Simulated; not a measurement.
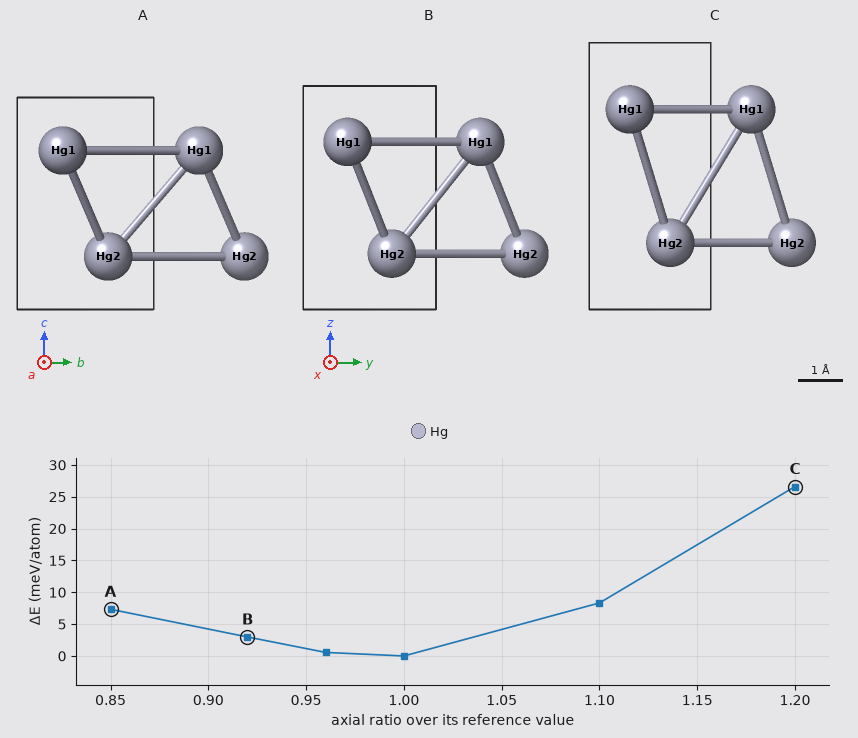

Crystalline Hg (P6_3/mmc): the ratio of the cell's length along z to its lengths across, counted as 1 for the reference, is changed at fixed volume (a c/a path), with the atoms kept at their fractional coordinates. x, y and z are the Cartesian axes of the input. The lettered frames are marked on the plot. A ball-and-stick model of the cell of the calculation, repeated 2 × 2 × 1 with one cell outlined, seen along the a axis.

Method: DFT PBE+D3(BJ), scalar-relativistic, plane waves, PAW. (plane-wave cutoff 420 eV; k-point mesh 18 × 18 × 10; occupations gaussian; smearing width 0.15 eV; no spin polarisation). Energies (free energies at the smearing named) are counted from the cell as listed in its source, which wasn't relaxed.

Read off the main features of the energy profile.

Of the computed points the lowest is at the relative ratio 1.00, 0.0 meV/atom. The unrelaxed reference is under a pressure of −1.1 GPa. The distortion keeps the space group P6_3/mmc. At the relative ratio 1.20 the cell of the drawing goes a 3.462 → 3.258 Å, b 3.462 → 3.258 Å, c 5.488 → 6.197 Å.

Time and hardware: 6 of the runs behind this (PBE+D3(BJ) single point; inputs of 2 atoms) needed 18 to 29 s of wall time each (median 20 s), on one thread of Arm Neoverse N1. Launch command: `dft run input.yaml --threads 1 --pin off --max-ram 1228MiB --backend cpu --events-out ev --progress --plain --runs-dir out`. The hosts were shared with other jobs. The program was a development build.
